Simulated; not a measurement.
A periodic structure is given below.

```
P In
1.0
     3.91760    0.00000    0.00000
    -1.95880    3.39274    0.00000
     0.00000    0.00000   27.79482
P In
5 4
Direct
  0.33333 0.66667 0.27733
  0.00000 0.00000 0.38866
  0.66667 0.33333 0.50000
  0.33333 0.66667 0.61134
  0.00000 0.00000 0.72267
  0.66667 0.33333 0.32166
  0.33333 0.66667 0.44159
  0.00000 0.00000 0.55841
  0.66667 0.33333 0.67834
```

Q: What does this file describe?

A: Chemical formula In4P5. Cell content 4 In, 5 P; Z = 1. Each In atom has six P in a distorted octahedral arrangement at 2.58 to 2.93 Å around it. P takes three kinds of site: two a cell with three In in a trigonal pyramidal arrangement at 2.58 Å; two a cell with six In in a distorted octahedral arrangement at 2.70 to 2.93 Å; one a cell with six In in an octahedral arrangement at 2.78 Å. The contacts within bonding distance build In4P5 layers parallel to (001).

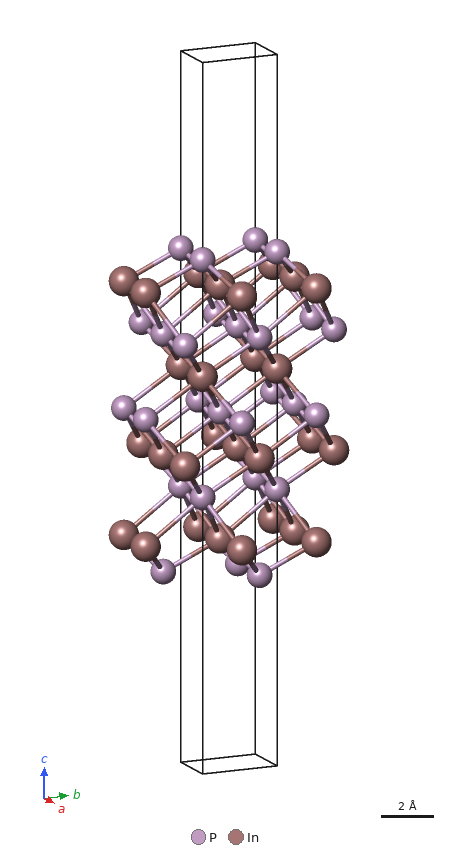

The image is a ball-and-stick drawing of a crystal, viewed slightly off an axis. Lines trace the edges of the simulation cell. Neighbours across the faces are drawn wherever a bond reaches them. Colours: indium brown, phosphorus pink.

The model was built from a structure based on an entry of the Crystallography Open Database, from which, or from its relaxed cell, a slab was cut. The atoms were relaxed in a fixed cell with the program, DFT PBE, scalar-relativistic, plane waves, PAW.

Timing: the PBE relaxation behind this (9 atoms in its input) took 2 min of wall time on one thread of Intel Xeon Platinum 8375C (Ice Lake), with a peak memory of 0.62 GiB. Launch command: `dft run input.yaml --threads 1 --pin off --max-ram 2560MiB --backend cpu --events-out ev --progress --plain --runs-dir out`. The host was shared, and the program was a development build.
